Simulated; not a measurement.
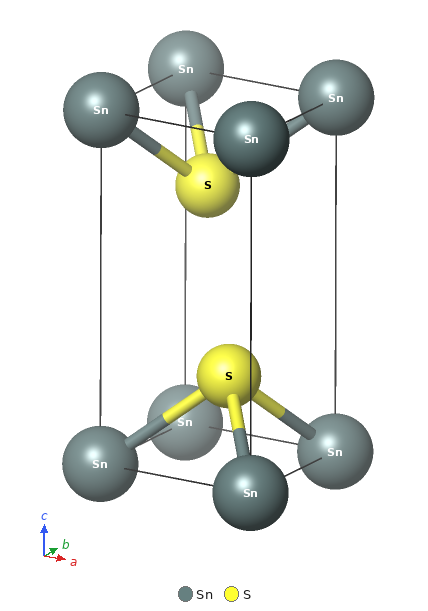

The figure gives a ball-and-stick picture of the atoms, viewed slightly off an axis. Atoms at the boundary of the unit cell (the box) are drawn once for each face, edge or corner they touch.

Size of the cell: a = 3.60 Å, b = 3.57 Å, c = 5.49 Å, α = 89.57°, β = 88.85°, γ = 119.13°.

Pairs joined by sticks: S–Sn up to 3.16 Å (cut-off distances).

> Which compound is drawn?

SnS2. The cell holds 1 Sn, 2 S, counting shared atoms by their share.

> What lies around S?

Each S has three Sn in a trigonal pyramidal arrangement at about 2.5 to 2.6 Å.

> Is the bonded network molecular, chain-like, layered or three-dimensional?

The contacts within bonding distance build SnS2 layers parallel to (001).

> If the small displacements are ignored, what structure is it?

Strictly the space group is P-1 (No. 2, within 0.01 Å). It is a distorted form of a primitive hexagonal structure, space group P-3m1 (No. 164) within 0.25 Å: cadmium iodide (CdI₂, 1T) type.

Provenance: a measured structure from the Crystallography Open Database. The cell was then strained or its atoms displaced on purpose. It was run through an electronic-structure code as a DFT input.

At this level of theory the cell isn't at rest (compressed, at 9 GPa), so its distances can differ from those at equilibrium, the more so the softer the solid.

Run time: the run behind this (3 atoms in its input) needed 52 s on one thread of Intel Xeon 6975P-C (Granite Rapids), with a peak memory of 1.2 GiB. Launch command: `dft run input.yaml --threads 1 --pin off --max-ram 4096MiB --backend cpu --events-out ev --progress --plain --runs-dir out`. The host was shared with other jobs. The program was a development build.
